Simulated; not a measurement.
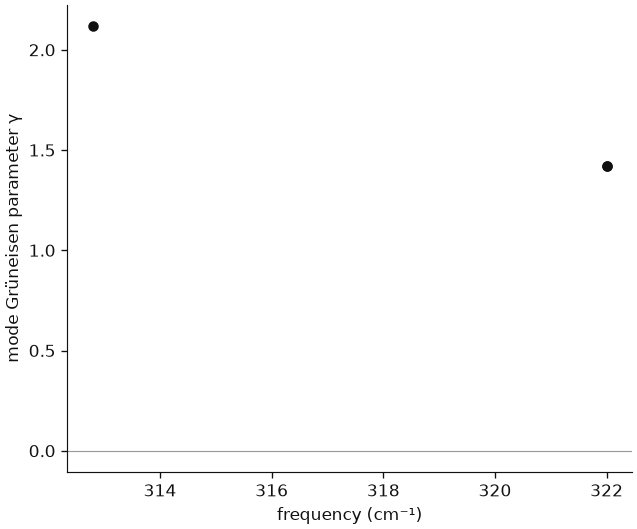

**Figure.** Mode Grüneisen parameters against frequency for HfS, space group P-6m2 (No. 187).

They run from 1.42 to 2.12; none is negative, so every mode shown stiffens under compression.

Calculation: mode Grüneisen parameters, minus d ln(frequency) over d ln(volume), from cells at 0.98 and 1.02 times the rest volume with shape and atoms relaxed, modes matched by rank; plane waves with PAW datasets, Γ-centred k mesh. Level: PBEsol, no spin polarisation.

wave cutoff 420 eV; k mesh 12×12×12; occupations Fermi–Dirac; smearing width 0.15 eV; phonon method linear response; q mesh 1×1×1.

The given structure:
```yaml
crystal:
  lattice:
    - [3.35843, 0.00000, 0.00000]
    - [-1.67921, 2.90848, 0.00000]
    - [0.00000, 0.00000, 3.40749]
  atoms:
    - { symbol: Hf, position: [0.00000, 0.00000, 0.00000] }
    - { symbol: S, position: [0.66667, 0.33333, 0.50000] }
```

Keep in mind: metal sensitive to the k mesh.

Timing: 6 timed runs behind this took 34 to 97 s of wall time each (median 54 s), on one thread of Arm Neoverse V1 or Arm Neoverse V2. The hosts were shared, and the program was a development build.
